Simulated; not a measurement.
ScPt

Space group Pm-3m; the calculation finds a residual pressure of about 5 GPa at this fixed cell.

Input

```
crystal:
  lattice:
    - [3.27, 0.0, 0.0]
    - [0.0, 3.27, 0.0]
    - [0.0, 0.0, 3.27]
  atoms:
    - { symbol: Sc, position: [0.5, 0.5, 0.5] }
    - { symbol: Pt, position: [0.0, 0.0, 0.0] }
basis:
  ecutwfc: 420
  fft_grid_basis: typed
kpoints:
  mp_grid: { grid: [10, 10, 10] }
hamiltonian:
  xc: pbe
  pseudopotentials: { kind: paw }
scf:
  occupations: { method: gaussian, width: 0.05 }
output:
  forces: true
  stress: true
  eigenvalues: true
  bader: true
  write_density: true
  volumetric_format: npy
  elf: true
```

Run with:

```sh
dft run input.yaml --threads 1 --pin off --max-ram 2560MiB --backend cpu --events-out ev --progress --plain --runs-dir out
```

The picture shows the conventional cell (a = 3.27 Å, b = 3.27 Å, c = 3.27 Å, α = 90.00°, β = 90.00°, γ = 90.00°).

Theory: DFT PBE, scalar-relativistic, plane waves, PAW.

Question: How does the converged density differ from a superposition of free atoms?

Answer: Pt–Sc (2.83 Å): Δρ is +0.04 e/Å³ at the midpoint.
- Sc–Sc (3.27 Å): Δρ is −0.018 e/Å³ at the midpoint.
- Pt–Pt (3.27 Å): Δρ is +0.04 e/Å³ at the midpoint.
- Over the whole cell, outside the masked cores, the largest gain, 0.04 e/Å³, lies 1.3 Å from a platinum nucleus and 1.6 Å from a scandium one, and the largest loss lies at the edge of the masked core of Pt.
- In all about 0.25 e an atom is rearranged against the free atoms.
- Bader charges: Sc +1.59 and Pt −1.59 e. Among metals such charges hang on how the charge between the atoms is shared out.

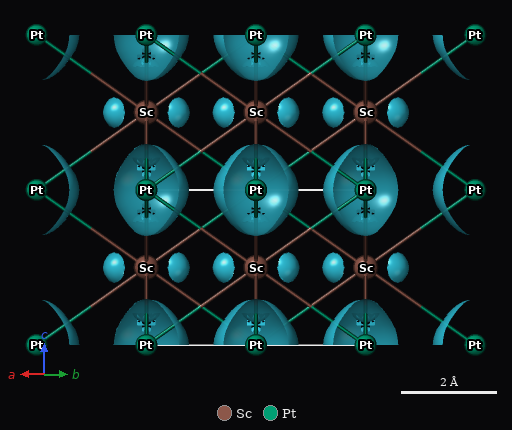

Computed deformation density: cyan surfaces at −0.04, none at +0.04 e/Å³, in the conventional cell, repeated, seen along [110] (the regions close to the nuclei are left out).

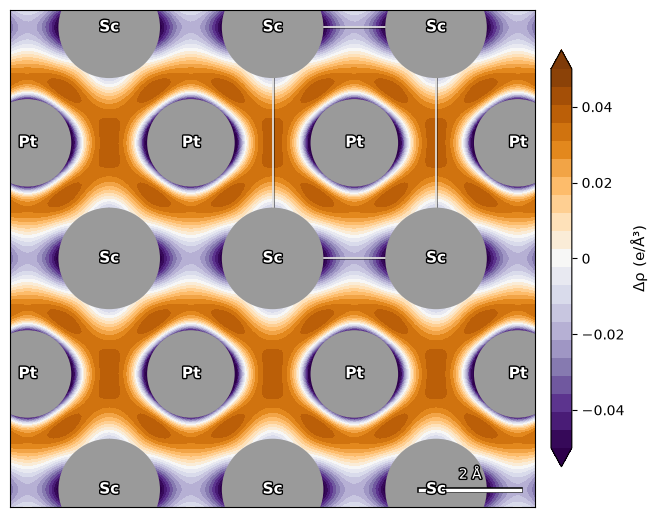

Computed deformation density: a map on the (101̄) plane of the conventional cell, with grey discs over the atomic cores.

Cores are masked to 1.0 Å (Sc) and 0.9 Å (Pt).

In a PAW calculation such maps are meaningful between the atoms, not at the nuclei.

Cost: the run behind this (2 atoms in its input) took 18 s of wall time on one thread of Arm Neoverse N1, with a peak memory of 0.33 GiB. The host was shared, so the time is rough. The program was a development build.
